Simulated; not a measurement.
# SrHfO3: normal modes

The task, for SrHfO3: relax the cell and compute the harmonic modes.

Computed with an electronic-structure code (DFT PBE, scalar-relativistic, plane waves, PAW, unless a step's input says otherwise).

## Step 1: The structure to begin with

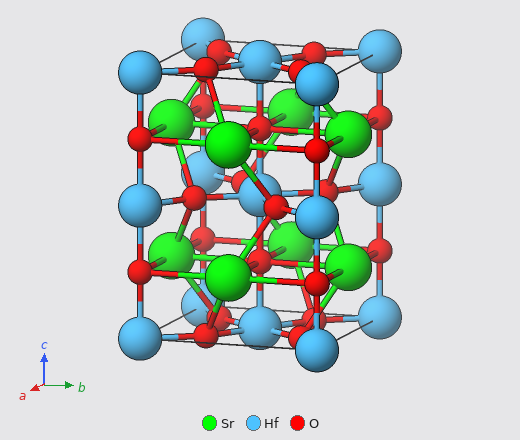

Start, viewed slightly off an axis; strontium green, hafnium blue, oxygen red. Atoms on the faces are drawn again on the opposite ones. The cell drawn here is the conventional one.

Coordinates:

```cif
data_structure
_symmetry_space_group_name_H-M 'P 1'
_symmetry_Int_Tables_number 1
_cell_length_a 5.7867
_cell_length_b 5.7867
_cell_length_c 5.7867
_cell_angle_alpha 120.670
_cell_angle_beta 120.670
_cell_angle_gamma 88.843
_cell_volume 135.60
loop_
_atom_site_label
_atom_site_type_symbol
_atom_site_fract_x
_atom_site_fract_y
_atom_site_fract_z
_atom_site_occupancy
Sr1 Sr 0.25000 0.75000 0.50000 1
Sr2 Sr 0.75000 0.25000 0.50000 1
Hf1 Hf 0.50000 0.50000 0.00000 1
Hf2 Hf 0.00000 0.00000 0.00000 1
O1 O 0.69841 0.19841 0.89683 1
O2 O 0.19841 0.30159 0.50000 1
O3 O 0.80159 0.69841 0.50000 1
O4 O 0.30159 0.80159 0.10317 1
O5 O 0.75000 0.75000 0.00000 1
O6 O 0.25000 0.25000 0.00000 1
```

The structure comes from the Materials Project (structure only).

## Step 2: A first look at the start

Contents of input.yaml:

```yaml
crystal:
  lattice:
    - [-2.86398873, 2.86398873, 4.13293602]
    - [2.86398873, -2.86398873, 4.13293602]
    - [2.86398873, 2.86398873, -4.13293602]
  atoms:
    - { symbol: Sr, position: [0.25, 0.75, 0.5] }
    - { symbol: Sr, position: [0.75, 0.25, 0.5] }
    - { symbol: Hf, position: [0.5, 0.5, 0.0] }
    - { symbol: Hf, position: [0.0, 0.0, 0.0] }
    - { symbol: O, position: [0.69841257, 0.19841257, 0.89682514] }
    - { symbol: O, position: [0.19841257, 0.30158743, 0.5] }
    - { symbol: O, position: [0.80158743, 0.69841257, 0.5] }
    - { symbol: O, position: [0.30158743, 0.80158743, 0.10317486] }
    - { symbol: O, position: [0.75, 0.75, 0.0] }
    - { symbol: O, position: [0.25, 0.25, 0.0] }
basis:
  ecutwfc: 420
kpoints:
  mp_grid: { grid: [4, 4, 4] }
hamiltonian:
  xc: pbe
scf:
  occupations: { method: gaussian, width: 0.1 }
output:
  forces: true
  stress: true
  eigenvalues: true
```

Run with:

```console
> dft run input.yaml --threads 2 --pin off --max-ram 5120MiB --backend cpu --events-out ev --progress --plain --runs-dir out
```

Standard output (excerpt; [...] marks lines left out):

```text
Warning: RAYON_NUM_THREADS=2 ignored (pool sized by the plan → 2); use --threads N
[...]
Pseudopotentials: kind: paw
Pseudopotential: Sr, paw, valence charge 10, recommended cutoff 420 eV (normal), Sr.paw
Pseudopotential: Hf, paw, valence charge 26, recommended cutoff 420 eV (normal), Hf.paw
Pseudopotential: O, paw, valence charge 6, recommended cutoff 420 eV (normal), O.paw
Functional definition: PBE
[...]
Crystal: 10 atoms, lattice volume = 135.600 Å³
Basis set: ecut = 420 eV, 2677 PW (Γ), exchange–correlation on 80×80×80 points (8 copies of the dense FFT grid, shifted against one another)
Bands: 65, of which v1, the nominal top of the filled ones, is band 54 counted from 1 (53 counted from 0)
Symmetry: 16 space group operations
[...]
E sigma→0 (E₀):  -41954.120691 eV
Fermi energy:    13.165778 eV
[...]
--- Forces (eV/Å), atoms counted from 1 ---
  atom   1  Sr     0.00000000     0.00000000     0.00000000
  atom   2  Sr    -0.00000000     0.00000000    -0.00000000
  atom   3  Hf     0.00000000     0.00000000     0.00000000
  atom   4  Hf     0.00000000     0.00000000     0.00000000
  atom   5  O     -0.12580524    -0.12580524    -0.00000000
  atom   6  O      0.12580524    -0.12580524     0.00000000
  atom   7  O     -0.12580524     0.12580524     0.00000000
  atom   8  O      0.12580524     0.12580524     0.00000000
[...]
--- Stress (GPa, compression-positive) ---
        5.873865       0.000000       0.000000
        0.000000       5.873865      -0.000000
        0.000000      -0.000000       5.555538
  P = ⅓ Tr σ = 5.7678 GPa (57.678 kbar)
--- Band table (eV; the first three rows and the last of 13) ---
[...]
```

It took 4.4 s on 2 threads of Arm Neoverse V1, shared host; peak memory 0.48 GiB.

The probe gives pressure 5.8 GPa, largest force 0.18 eV/Å, gap on this mesh 4.17 eV. The gap decides the next run's mesh: 6×6×6 points and a smearing of 0.02 eV.

[end of part 1 of 4]
